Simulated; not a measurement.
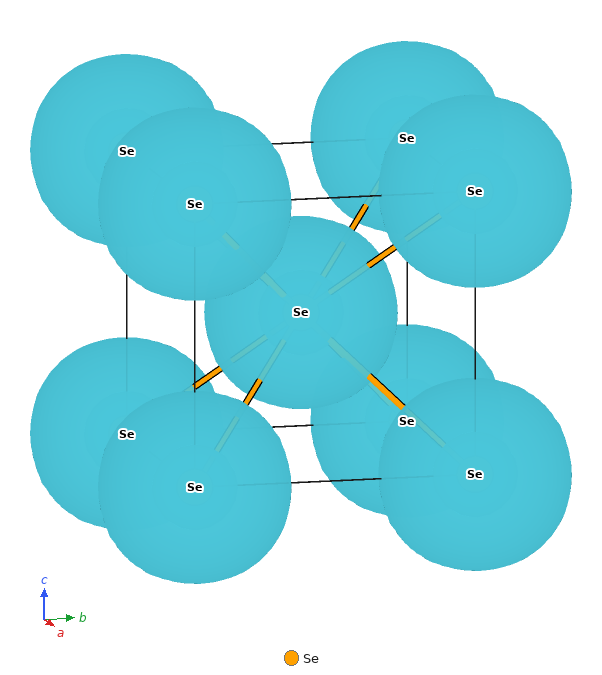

The picture shows: Se. Isosurface of the ELF at 0.6 (cyan), seen slightly off an axis. Core shells and regions of very low density are left out. Sticks mark near contacts.

Space group Im-3m; a structure from a database of computed crystals, not necessarily the ambient phase; changed on purpose from its base cell (volume × 0.91); computed pressure about 8 GPa in this cell.

Computed with DFT PBE, scalar-relativistic, plane waves, PAW.

Core electrons are frozen (PAW), and the valence fields are smoothed inside the atomic spheres.

### Where are the electrons localised?

The ELF exceeds this value in two regions wrapped around Se (the valence shell of each), counted in one cell of 2 atoms. Regions shared between cells count once. Profiles from the grid: Se–Se (2.89 Å): the ELF is about 0.35 at the midpoint.

Run time: the PBE single point behind this took 2 s (wall time) on one thread of Intel Xeon Platinum 8581C (Emerald Rapids), with a peak memory of 0.38 GiB. The host was shared, so the time is rough. The program was a development build.
